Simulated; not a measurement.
System: Al₃GaN₄, space group P-43m (No. 215).

Starting cell:
```yaml
crystal:
  lattice:
    - [0.00000, -4.40699, 0.00000]
    - [0.00000, 0.00000, -4.40699]
    - [8.81399, 0.00000, 0.00000]
  atoms:
    - { symbol: Al, position: [0.50000, 0.00000, 0.06120] }
    - { symbol: Al, position: [0.50000, 0.00000, 0.56120] }
    - { symbol: Al, position: [0.00000, 0.50000, 0.06120] }
    - { symbol: Al, position: [0.00000, 0.50000, 0.56120] }
    - { symbol: Al, position: [0.50000, 0.50000, 0.31120] }
    - { symbol: Al, position: [0.50000, 0.50000, 0.81120] }
    - { symbol: Ga, position: [0.00000, 0.00000, 0.31120] }
    - { symbol: Ga, position: [0.00000, 0.00000, 0.81120] }
    - { symbol: N, position: [0.25529, 0.74471, 0.18355] }
    - { symbol: N, position: [0.25529, 0.74471, 0.68355] }
    - { symbol: N, position: [0.74471, 0.25529, 0.18355] }
    - { symbol: N, position: [0.74471, 0.25529, 0.68355] }
    - { symbol: N, position: [0.25529, 0.25529, 0.93885] }
    - { symbol: N, position: [0.25529, 0.25529, 0.43885] }
    - { symbol: N, position: [0.74471, 0.74471, 0.93885] }
    - { symbol: N, position: [0.74471, 0.74471, 0.43885] }
```

Computed with an electronic-structure code: rigid slide of a crystal across a plane by tilting cell vector c, one fault a cell, unrelaxed, by plane-wave density functional theory with PAW datasets, free energies less that of the undisturbed cell; scalar-relativistic. Level: PBEsol, no spin polarisation.

- wave cutoff: 420 eV
- k mesh: 5×5×3
- occupations: Gaussian
- smearing width: 0.05 eV
- k shift: (0, 0, 0) (mesh steps)
- start: relaxed
- height of the cut: 0 (fraction of cell vector c)
- slip vector: (1, -1) (multiples of cell vectors a and b)

The points at slip 0.5833, 0.6667, 0.75, 0.8333 and 0.9167 follow from computed ones by symmetry.

Describe the result: the fault energy, shear traction and gap on the k mesh against slip. The slip takes the values 0.0000, 0.0833, 0.1667, 0.2500, 0.3333, 0.4167, 0.5000, 0.5833, 0.6667, 0.7500, 0.8333, 0.9167.

The highest fault energy among the points, a lower bound to the barrier to rigid slip along this vector, is 37900 mJ/m² at slip 0.25; at slip 0.5 the energy lies below that of the undisturbed crystal (−4 mJ/m²), which is therefore not the lowest state along this slip. The shear traction goes from 0 GPa at slip 0.0000 to −174 GPa at 0.9167, not monotonically, with a low of −468 GPa at 0.3333 and a high of 468 GPa at 0.6667. The gap on the k mesh stays open and runs from 3.321 eV at slip 0.0000 to 3.306 eV at 0.9167, with its least value, 1.799 eV, at 0.2500. The spacing at cut is 1.08 Å.

```json
{"slip (fraction of the slip vector)": "0.0000", "fault energy (mJ/m²)": "0.0", "shear traction (GPa)": "0", "gap on the k mesh (eV)": "3.321"}
{"slip (fraction of the slip vector)": "0.0833", "fault energy (mJ/m²)": "3830.7", "shear traction (GPa)": "174", "gap on the k mesh (eV)": "3.306"}
{"slip (fraction of the slip vector)": "0.1667", "fault energy (mJ/m²)": "21059.9", "shear traction (GPa)": "468", "gap on the k mesh (eV)": "2.567"}
{"slip (fraction of the slip vector)": "0.2500", "fault energy (mJ/m²)": "37927.1", "shear traction (GPa)": "0", "gap on the k mesh (eV)": "1.799"}
{"slip (fraction of the slip vector)": "0.3333", "fault energy (mJ/m²)": "21056.8", "shear traction (GPa)": "-468", "gap on the k mesh (eV)": "2.560"}
{"slip (fraction of the slip vector)": "0.4167", "fault energy (mJ/m²)": "3826.9", "shear traction (GPa)": "-174", "gap on the k mesh (eV)": "3.316"}
{"slip (fraction of the slip vector)": "0.5000", "fault energy (mJ/m²)": "-4.0", "shear traction (GPa)": "0", "gap on the k mesh (eV)": "3.300"}
{"slip (fraction of the slip vector)": "0.5833", "fault energy (mJ/m²)": "3826.9", "shear traction (GPa)": "174", "gap on the k mesh (eV)": "3.316"}
{"slip (fraction of the slip vector)": "0.6667", "fault energy (mJ/m²)": "21056.8", "shear traction (GPa)": "468", "gap on the k mesh (eV)": "2.560"}
{"slip (fraction of the slip vector)": "0.7500", "fault energy (mJ/m²)": "37927.1", "shear traction (GPa)": "0", "gap on the k mesh (eV)": "1.799"}
{"slip (fraction of the slip vector)": "0.8333", "fault energy (mJ/m²)": "21059.9", "shear traction (GPa)": "-468", "gap on the k mesh (eV)": "2.567"}
{"slip (fraction of the slip vector)": "0.9167", "fault energy (mJ/m²)": "3830.7", "shear traction (GPa)": "-174", "gap on the k mesh (eV)": "3.306"}
```

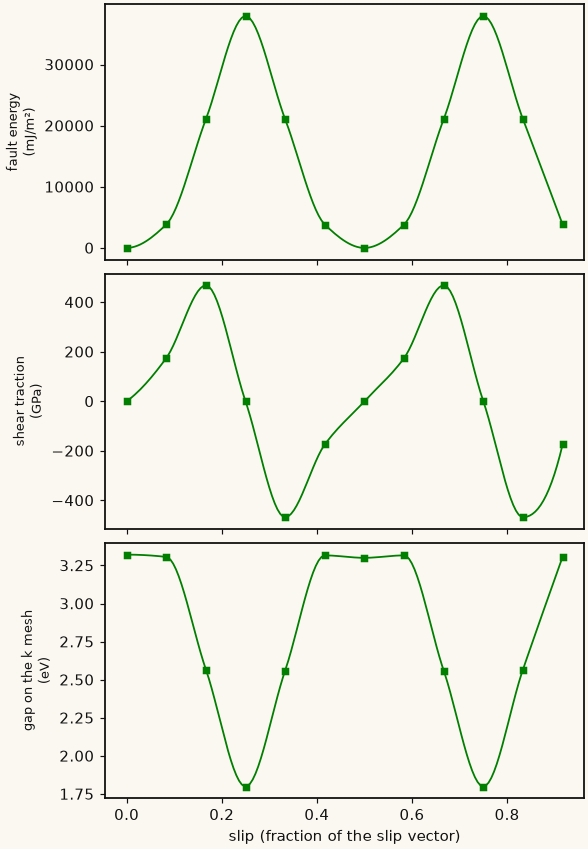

Keep in mind: atoms far too close at some points of the scan; odd k mesh can miss points on the zone edge.

Cost: 7 of the runs behind this (PBEsol single point; inputs of 16 atoms) took 9.1 to 17 s of wall time each (median 13 s), on 2 threads of Intel Xeon Platinum 8259CL (Skylake/Cascade Lake). Launch command: `dft run input.yaml --threads 2 --pin off --max-ram 5120MiB --backend cpu --events-out ev --progress --plain --runs-dir out`. The hosts were shared with other jobs. The program was a development build.
